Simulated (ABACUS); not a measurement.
**Run report: Pt, converge calculation**

The run: converge calculation of Pt (1 atom in the cell). Method and program: Kohn-Sham DFT of a periodic cell, PBEsol, PseudoDojo NC SR 0.5 PBE stringent, no spin polarisation (ABACUS 3.10.1).

The structure derives from a Materials Project entry. It belongs to a series of runs on one base structure; here: scf_thr = 1e-05.

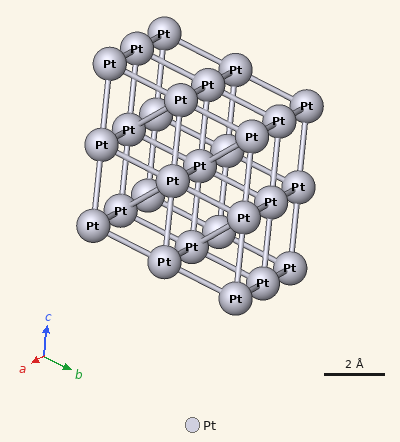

Figure 1. The structure (ball-and-stick view of the cell of the calculation, repeated 2 × 2 × 2, seen slightly off an axis).

### Input
```
INPUT_PARAMETERS
suffix              Pt
calculation         scf
basis_type          pw
pseudo_dir          ./
symmetry            1
dft_functional      pbesol
ecutwfc             84
pseudo_rcut         10
nspin               1
nbands              13
ks_solver           dav
smearing_method     mv
smearing_sigma      0.00734986
scf_thr             1e-05
scf_nmax            100
mixing_type         broyden
mixing_beta         0.7
cal_force           1
cal_stress          1
kpar                4
```

### File STRU
```
ATOMIC_SPECIES
Pt 195.0840 Pt.upf

LATTICE_CONSTANT
1.8897261246

LATTICE_VECTORS
-1.5748400000 1.6435080000 1.5953300000
1.5494520000 -1.6075390000 1.5339730000
1.5763000000 1.6089990000 -1.5593610000

ATOMIC_POSITIONS
Direct

Pt
0.0
1
-0.0065370000 -0.0117980000 -0.0021140000 1 1 1
```

### File KPT
```
K_POINTS
0
Gamma
8 8 8 0 0 0
```

Machine: 4 threads of Intel Xeon (Sapphire Rapids), 64 GiB of memory available, shared host.

Command:
```bash
OMP_NUM_THREADS=1 mpirun -np 4 abacus > log
```

### The program's output
```
ABACUS v3.10.1

               Atomic-orbital Based Ab-initio Computation at UStc

 ------------------------------------------------------------------------------------

 READING GENERAL INFORMATION
                           global_out_dir = OUT.Pt/
                           global_in_card = INPUT
                               pseudo_dir = ./
                              orbital_dir =
                                    DSIZE = 4
                                    GSIZE = 1

 READING UNITCELL INFORMATION
                                    ntype = 1
                  lattice constant (Bohr) = 1.88973
              lattice constant (Angstrom) = 1

 READING ATOM TYPE 1
                               atom label = Pt
                      L=0, number of zeta = 1
                      L=1, number of zeta = 1
                      L=2, number of zeta = 1
             number of atom for this type = 1

                        TOTAL ATOM NUMBER = 1
DIRECT COORDINATES
    atom                   x                   y                   z     mag                  vx                  vy                  vz
taud_Pt1            0.9934630000        0.9882020000        0.9978860000  0.0000        0.0000000000        0.0000000000        0.0000000000

                          Volume (Bohr^3) = 107.326
                             Volume (A^3) = 15.904

 Lattice vectors: (Cartesian coordinate: in unit of a_0)
             -1.57484            +1.64351            +1.59533
             +1.54945            -1.60754            +1.53397
              +1.5763              +1.609            -1.55936
 Reciprocal vectors: (Cartesian coordinate: in unit of 2 pi/a_0)
          +0.00242534           +0.303959           +0.316086
            +0.322542         -0.00370816           +0.322219
            +0.319772           +0.307322        -0.000938131
 The esolver type has been set to : ksdft_pw

                PAO radial cut off (Bohr) = 10

 Read in pseudopotential file is Pt.upf
                     pseudopotential type = NC
          exchange-correlation functional = PBE
                 nonlocal core correction = 1
                        valence electrons = 18
                                     lmax = 3
                           number of zeta = 4
                     number of projectors = 8
                           L of projector = 0
                           L of projector = 0
                           L of projector = 1
                           L of projector = 1
                           L of projector = 2
                           L of projector = 2
                           L of projector = 3
                           L of projector = 3
 XC functional updated to : pbesol
          exchange-correlation functional = PBESOL
     initial pseudo atomic orbital number = 10

 SETUP THE ELECTRONS NUMBER
            electron number of element Pt = 18
      total electron number of element Pt = 18
            AUTOSET number of electrons:  = 18
                           occupied bands = 9
                                   NBANDS = 13
                                   NLOCAL = 9

%%%%%%%%%%%%%%%%%%%%%%%%%%%%%%%%%%%%%%%%%%%%%%%%%%%%%%%%%%%%%%%%%%%%%%%%%%%%%%%%%%%%%%%%%%%%%%%%%%%%%%%%%%
 Warning: the number of valence electrons in pseudopotential > 10 for Pt: [Xe] 4f14 5d9 6s1
 Pseudopotentials with additional electrons can yield (more) accurate outcomes, but may be less efficient.
 If you're confident that your chosen pseudopotential is appropriate, you can safely ignore this warning.
%%%%%%%%%%%%%%%%%%%%%%%%%%%%%%%%%%%%%%%%%%%%%%%%%%%%%%%%%%%%%%%%%%%%%%%%%%%%%%%%%%%%%%%%%%%%%%%%%%%%%%%%%%

 SETUP THE PLANE WAVE BASIS
 energy cutoff for charge/potential (unit:Ry) = 336
            fft grid for charge/potential = [ 32, 30, 32 ]
                        fft grid division = [ 1, 1, 1 ]
        big fft grid for charge/potential = [ 32, 30, 32 ]
                                     nbxx = 30720
                                     nrxx = 30720

 SETUP PLANE WAVES FOR CHARGE/POTENTIAL
                    number of plane waves = 11147
                         number of sticks = 667

 PARALLEL PW FOR CHARGE/POTENTIAL
     PROC   COLUMNS(POT)             PW
        1            667          11147
 --------------- sum -------------------
        1            667          11147
                            number of |g| = 5574
                                  max |g| = 30.388
                                  min |g| = 0

----------- Double Check Mixing Parameters Begin ------------
mixing_type: broyden
mixing_beta: 0.7
mixing_gg0: 1
mixing_gg0_min: 0.1
mixing_ndim: 8
----------- Double Check Mixing Parameters End ------------

 LATTICE VECTORS: (CARTESIAN COORDINATE: IN UNIT OF A0)
             -1.57484            +1.64351            +1.59533
             +1.54945            -1.60754            +1.53397
              +1.5763              +1.609            -1.55936
                       right hand lattice = 1
                                   NORM_A = 2.77963
                                   NORM_B = 2.70888
                                   NORM_C = 2.73956
                           ALPHA (DEGREE) = 109.983
                           BETA  (DEGREE) = 107.783
                           GAMMA (DEGREE) = 110.484

 The lattice vectors have been changed (STRU_SIMPLE.cif)

(for optimal symmetric configuration:)
                             BRAVAIS TYPE = 14
                     BRAVAIS LATTICE NAME = 14. Triclinic cell
                                    ibrav = 14
                                    IBRAV = 14
                                  BRAVAIS = TRICLINIC CELL
                       LATTICE CONSTANT A = 2.73956
                                B/A RATIO = 1.62898
                                C/A RATIO = 2.98008
                               COS(ALPHA) = 0.000687923
                                COS(BETA) = 0.548322
                               COS(GAMMA) = 0.821324
Original cell was already a primitive cell.
                        ROTATION MATRICES = 2
              PURE POINT GROUP OPERATIONS = 1
                   SPACE GROUP OPERATIONS = 2
                              POINT GROUP = C_1
                                       C2 = 0
                                       C3 = 0
                                       C4 = 0
                                       C6 = 0
                                       S1 = 0
                                       S3 = 0
                                       S4 = 0
                                       S6 = 0
               POINT GROUP IN SPACE GROUP = S_2

 SETUP K-POINTS
                                    nspin = 1
                   Input type of k points = Monkhorst-Pack(Gamma)
                                   nkstot = 512
                       right hand lattice = 1
(for reciprocal lattice: )
                             BRAVAIS TYPE = 14
                     BRAVAIS LATTICE NAME = 14. Triclinic cell
                                    ibrav = 14
                       right hand lattice = 1
(for k-lattice: )
                             BRAVAIS TYPE = 14
                     BRAVAIS LATTICE NAME = 14. Triclinic cell
                                    ibrav = 14
                       right hand lattice = 1
                        ROTATION MATRICES = 2
                               nkstot_ibz = 260
K-POINTS REDUCTION ACCORDING TO SYMMETRY
     IBZ    DIRECT_X    DIRECT_Y    DIRECT_Z  WEIGHT  ibz2bz
       1  0.00000000  0.00000000  0.00000000  0.0020       0
       2  0.12500000  0.00000000  0.00000000  0.0039       1
       3  0.25000000  0.00000000  0.00000000  0.0039       2
       4  0.37500000  0.00000000  0.00000000  0.0039       3
       5  0.50000000  0.00000000  0.00000000  0.0020       4
       6  0.00000000  0.12500000  0.00000000  0.0039       8
       7  0.12500000  0.12500000  0.00000000  0.0039       9
       8  0.25000000  0.12500000  0.00000000  0.0039      10
       9  0.37500000  0.12500000  0.00000000  0.0039      11
      10  0.50000000  0.12500000  0.00000000  0.0039      12
      11  0.37500000 -0.12500000  0.00000000  0.0039      13
      12  0.25000000 -0.12500000  0.00000000  0.0039      14
      13 -0.12500000  0.12500000  0.00000000  0.0039      15
      14  0.00000000  0.25000000  0.00000000  0.0039      16
      15  0.12500000  0.25000000  0.00000000  0.0039      17
      16  0.25000000  0.25000000  0.00000000  0.0039      18
      17  0.37500000  0.25000000  0.00000000  0.0039      19
      18  0.50000000  0.25000000  0.00000000  0.0039      20
      19  0.37500000 -0.25000000  0.00000000  0.0039      21
      20 -0.25000000  0.25000000  0.00000000  0.0039      22
      21 -0.12500000  0.25000000  0.00000000  0.0039      23
      22  0.00000000  0.37500000  0.00000000  0.0039      24
      23  0.12500000  0.37500000  0.00000000  0.0039      25
      24  0.25000000  0.37500000  0.00000000  0.0039      26
      25  0.37500000  0.37500000  0.00000000  0.0039      27
      26  0.50000000  0.37500000  0.00000000  0.0039      28
      27 -0.37500000  0.37500000  0.00000000  0.0039      29
      28 -0.25000000  0.37500000  0.00000000  0.0039      30
      29 -0.12500000  0.37500000  0.00000000  0.0039      31
      30  0.00000000  0.50000000  0.00000000  0.0020      32
[... 230 further k points ...]

                               nkstot now = 260
[... K-POINTS DIRECT COORDINATES: 260 rows ...]

           k-point number in this process = 65
       minimum distributed K point number = 65
[... stars of the k points ...]

[... K-POINTS CARTESIAN COORDINATES: 65 rows ...]

[... K-POINTS DIRECT COORDINATES: 65 rows ...]

 SETUP PLANE WAVES FOR WAVE FUNCTIONS
     energy cutoff for wavefunc (unit:Ry) = 84
              fft grid for wave functions = [ 32, 30, 32 ]
                    number of plane waves = 2081
                         number of sticks = 217

 PARALLEL PW FOR WAVE FUNCTIONS
     PROC   COLUMNS(POT)             PW
        1            217           2081
 --------------- sum -------------------
        1            217           2081

 SETUP NONLOCAL PSEUDOPOTENTIALS IN PLANE WAVE BASIS
 Pt non-local projectors:
 projector 1 L=0
 projector 2 L=0
 projector 3 L=1
 projector 4 L=1
 projector 5 L=2
 projector 6 L=2
 projector 7 L=3
 projector 8 L=3
      TOTAL NUMBER OF NONLOCAL PROJECTORS = 32

 Init Non-Local PseudoPotential table :
 Init Non-Local-Pseudopotential done.

                                     npwx = 1414

 Make real space PAO into reciprocal space.
       max mesh points in Pseudopotential = 1001
     dq(describe PAO in reciprocal space) = 0.01
                                    max q = 1104

 number of pseudo atomic orbitals for Pt is 4
WARNING: norm of atomic wavefunction # 3 of atomic type Pt is 0.999998, renormalized
WARNING: norm of atomic wavefunction # 4 of atomic type Pt is 0.999941, renormalized

 -------------------------------------------
 SELF-CONSISTENT
 -------------------------------------------
                                 init_chg = atomic

 PW ALGORITHM --------------- ION=   1  ELEC=   1--------------------------------
 Notice: Threshold on eigenvalues was too large.
 hsover_error=0.18 > DRHO=0.0988739
 Origin diag ethr = 0.01
 New diag ethr = 0.0005493

 Density error is 0.100286874772
                          Error Threshold = 0.000549299683339
----------------------------------------------------------
     Energy           Rydberg                 eV
----------------------------------------------------------
 E_KohnSham     -260.8059247526      -3548.4466487940
 E_Harris       -264.0069627328      -3591.9990048395
 E_Fermi        1.6692425286         22.7112097332
----------------------------------------------------------

 PW ALGORITHM --------------- ION=   1  ELEC=   2--------------------------------

 Density error is 0.0215876675337
                          Error Threshold = 0.000557149304289
----------------------------------------------------------
     Energy           Rydberg                 eV
----------------------------------------------------------
 E_KohnSham     -260.8330748152      -3548.8160443476
 E_Harris       -259.3735909230      -3528.9587472739
 E_Fermi        1.5612414187         21.2417792478
----------------------------------------------------------

 PW ALGORITHM --------------- ION=   1  ELEC=   3--------------------------------

 Density error is 0.000193404408929
                          Error Threshold = 0.000119931486298
----------------------------------------------------------
     Energy           Rydberg                 eV
----------------------------------------------------------
 E_KohnSham     -260.8380334388      -3548.8835098829
 E_Harris       -260.9341107628      -3550.1907089373
 E_Fermi        1.5965315609         21.7219262645
----------------------------------------------------------

 PW ALGORITHM --------------- ION=   1  ELEC=   4--------------------------------

 Density error is 1.4890251861e-06
                          Error Threshold = 1.0744689385e-06
----------------------------------------------------------
     Energy           Rydberg                 eV
----------------------------------------------------------
 E_KohnSham     -260.8380676217      -3548.8839749650
 E_KS(sigma->0) -260.8378952336      -3548.8816295041
 E_Harris       -260.8375919238      -3548.8775027627
 E_band         -11.1273707361       -151.3956457698
 E_one_elec     -56.3894209906       -767.2174323928
 E_Hartree      39.6267331491        539.1493639536
 E_xc           -47.1655829698       -641.7206778817
 E_Ewald        -196.9094520342      -2679.0905377223
 E_entropy(-TS) -0.0003447763        -0.0046909218
 E_descf        0.0000000000         0.0000000000
 E_exx          0.0000000000         0.0000000000
 E_Fermi        1.5936431903         21.6826279674
----------------------------------------------------------

 charge density convergence is achieved
 final etot is -3548.883975 eV
 EFERMI = 21.682627967 eV

 STATE ENERGY(eV) AND OCCUPATIONS    NSPIN == 1
 1/65 kpoint (Cartesian) = 0.0000 0.0000 0.0000 (1413 pws)
       1       -76.4354     0.00390625
       2       -30.4221     0.00390625
       3       -30.4127     0.00390625
       4       -30.4083     0.00390625
       5        12.1016     0.00390625
       6        17.9079     0.00390625
       7        18.1397     0.00390625
       8        18.4711     0.00390625
       9        20.4603     0.00390625
      10        20.8528     0.00390625
      11        38.0934        0.00000
      12        38.7525        0.00000
      13        39.0164        0.00000

 2/65 kpoint (Cartesian) = 0.00030317 0.037995 0.039511 (1410 pws)
       1       -76.4316     0.00781250
       2       -30.4666     0.00781250
       3       -30.4304     0.00781250
       4       -30.4205     0.00781250
       5        12.6922     0.00781250
       6        17.8030     0.00781250
       7        18.0589     0.00781250
       8        18.8933     0.00781250
       9        20.3094     0.00781250
      10        20.8105     0.00781250
      11        38.3363        0.00000
      12        38.7989        0.00000
      13        39.7504        0.00000

 3/65 kpoint (Cartesian) = 0.00060633 0.075990 0.079021 (1401 pws)
       1       -76.4226     0.00781250
       2       -30.6016     0.00781250
       3       -30.4739     0.00781250
       4       -30.4200     0.00781250
       5        14.1090     0.00781250
       6        17.3809     0.00781250
       7        18.1061     0.00781250
       8        20.1498     0.00781250
       9        20.2072     0.00781250
      10        20.8536     0.00781250
      11        35.3721        0.00000
      12        37.6421        0.00000
      13        42.0457        0.00000

 4/65 kpoint (Cartesian) = 0.00090950 0.11398 0.11853 (1395 pws)
       1       -76.4136     0.00781250
       2       -30.7347     0.00781250
       3       -30.5170     0.00781250
       4       -30.4192     0.00781250
       5        14.9604     0.00781250
       6        16.9579     0.00781250
       7        19.5202     0.00781250
       8        20.4243     0.00781250
       9        21.0035     0.00781250
      10        21.7476    0.000709274
      11        30.4374        0.00000
      12        35.8199        0.00000
      13        39.4880        0.00000

 5/65 kpoint (Cartesian) = 0.0012127 0.15198 0.15804 (1388 pws)
       1       -76.4098     0.00390625
       2       -30.7892     0.00390625
       3       -30.5348     0.00390625
       4       -30.4189     0.00390625
       5        15.0119     0.00390625
       6        16.7911     0.00390625
       7        20.3523     0.00390625
       8        21.0926     0.00390625
       9        21.6015     0.00372274
      10        22.5673        0.00000
      11        27.4623        0.00000
      12        35.0727        0.00000
      13        37.8747        0.00000

 6/65 kpoint (Cartesian) = 0.040318 -0.00046352 0.040277 (1407 pws)
       1       -76.4308     0.00781250
       2       -30.4773     0.00781250
       3       -30.4418     0.00781250
       4       -30.4109     0.00781250
       5        12.7516     0.00781250
       6        17.8923     0.00781250
       7        18.3129     0.00781250
       8        18.5461     0.00781250
       9        20.5069     0.00781250
      10        20.5534     0.00781250
      11        38.7944        0.00000
      12        39.1506        0.00000
      13        39.3283        0.00000

[... levels at 59 further k points ...]

------------------------------------------------------------------------------------------
 TOTAL-FORCE (eV/Angstrom)
------------------------------------------------------------------------------------------
                       Pt1         0.0000000000         0.0000000000         0.0000000000
------------------------------------------------------------------------------------------

----------------------------------------------------------------
 TOTAL-STRESS (KBAR)
----------------------------------------------------------------
      -119.1339423811        -2.1903937092        21.3186135752
        -2.1903937092       -72.8544769730       -26.0167115252
        21.3186135752       -26.0167115252      -117.0608368461
----------------------------------------------------------------
 TOTAL-PRESSURE: -103.016419 KBAR

 --------------------------------------------
 !FINAL_ETOT_IS -3548.8839749649996520 eV
 --------------------------------------------
```

### Key numbers

- outcome: converged
- space group (tolerance 0.01 Å): P-1 (2)
- electrons treated: 18
- free energy: −3548.8840 eV
- Fermi energy of the self-consistent step: 21.683 eV
- gap on the k-point mesh: none (metallic)
- pressure: −10.30 GPa
- largest force (length of the vector): under 0.001 eV/Å
- wall time: 8.3 s (CPU time 31 s)
- peak memory: 0.32 GiB

Settings noted for this run: scf_thr = 1e-05. The settings depart from the standard set-up of this series, which can bear on the numbers. Spin–orbit coupling is left out, which matters for Pt.
